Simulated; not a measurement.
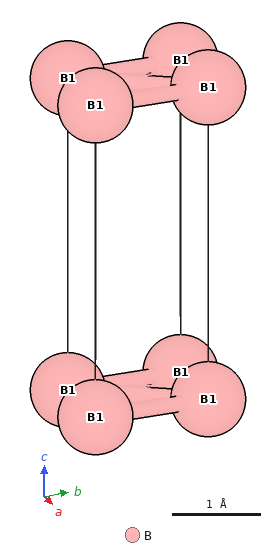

The starting point is a symmetric starting cell of B. A ball-and-stick model of the cell of the calculation, seen slightly off an axis.

The calculation used an electronic-structure code, DFT PBE, scalar-relativistic, plane waves, PAW. Set-up: plane-wave cutoff 420 eV; k-point mesh 24 × 24 × 10; occupations gaussian; smearing width 0.1 eV; no spin polarisation.

Change: The cell is strained by −4.5 % along c and −1.5 % across it (volume −7.2 %), the atoms keeping their fractional coordinates. No relaxation follows. The starting cell wasn't computed here and needn't be at equilibrium, so the pressure needn't be due to the change alone.

Predict the response.

Among the bonded contacts that change: B–B 1.702 → 1.678 Å. The space group stays P6/mmm (No. 191). The pressure is 13.4 GPa (not all of it need come from the change, since the unchanged cell can be under pressure at this level too). The principal stresses (compression positive) are 2.6 GPa along c and 18.8 GPa across it. All forces vanish by symmetry.

Drawn alike, the variant:

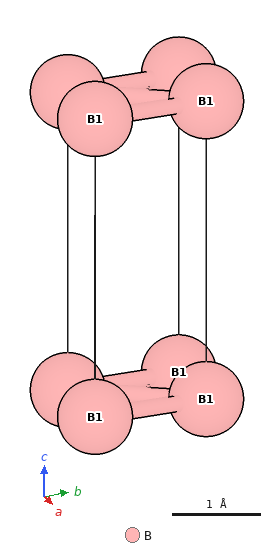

Run time: the PBE single point behind this needed 4.3 s (wall time) on one thread (processor not recorded). Launch command: `dft run input.yaml --threads 1 --pin off --max-ram 1331MiB --backend cpu --events-out ev --progress --plain --runs-dir out`. The program was a development build.
